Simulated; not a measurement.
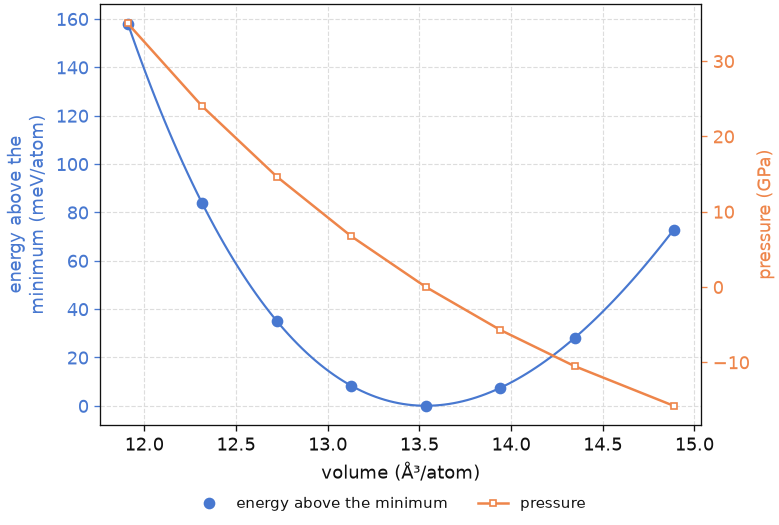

The figure shows the energy above the minimum and pressure against volume for Si₂Mo, space group P6_222 (No. 180).

Structure:
```yaml
crystal:
  lattice:
    - [4.61302, 0.00000, 0.00000]
    - [-2.30651, 3.99500, 0.00000]
    - [0.00000, 0.00000, 6.60947]
  atoms:
    - { symbol: Si, position: [0.16398, 0.83602, 0.83333] }
    - { symbol: Si, position: [0.32796, 0.16398, 0.16667] }
    - { symbol: Si, position: [0.83602, 0.67204, 0.50000] }
    - { symbol: Si, position: [0.83602, 0.16398, 0.83333] }
    - { symbol: Si, position: [0.67204, 0.83602, 0.16667] }
    - { symbol: Si, position: [0.16398, 0.32796, 0.50000] }
    - { symbol: Mo, position: [0.50000, 0.00000, 0.50000] }
    - { symbol: Mo, position: [0.00000, 0.50000, 0.16667] }
    - { symbol: Mo, position: [0.50000, 0.50000, 0.83333] }
```

How it was computed, with an electronic-structure code: third-order Birch-Murnaghan fit to density functional energies at scaled volumes of the given relaxed cell, shape and atoms relaxed at each volume (as far as symmetry leaves them free); energies count from the fitted minimum; plane waves with PAW datasets, Γ-centred k mesh. Level: PBE, no spin polarisation.

```
       setting     value
   wave cutoff    420 eV
        k mesh   12×12×6
   occupations  Gaussian
smearing width   0.01 eV
```

Q: How stiff is the solid, and where is its volume at rest?

A: A third-order Birch–Murnaghan fit gives V0 = 13.54 Å³/atom, B0 = 206 GPa and B′ = 4.5.

Q: Read off the course of the pressure.

A: It falls from 34.99 GPa at volume 11.910 Å³/atom to −15.79 GPa at 14.887 Å³/atom, and changes sign near 13.53 Å³/atom.

Limits of the calculation: a crossing between the sampled k points may be missed; the gap is small or closes, and spin-orbit coupling could change it; narrow smearing for a metal.

The computed values:

```csv
volume (Å³/atom),energy above the minimum (meV/atom),pressure (GPa)
11.910,158.1,34.99
12.316,83.8,23.99
12.722,35.1,14.66
13.128,8.3,6.74
13.534,0.0,0.01
13.940,7.4,-5.70
14.346,28.1,-10.52
14.887,72.8,-15.79
```

Wall time of the runs with 9 atoms in the input, where recorded: PBE fixed-volume relaxation (7 runs), 56 to 64 s each; PBE cell relaxation, 90 s. They ran on 2 threads of Arm Neoverse V2. Launch command: `dft run input.yaml --threads 2 --pin off --max-ram 5120MiB --backend cpu --events-out ev --progress --plain --runs-dir out`. The times give a sense of scale, and aren't a controlled comparison. The hosts were shared with other jobs. The program was a development build.
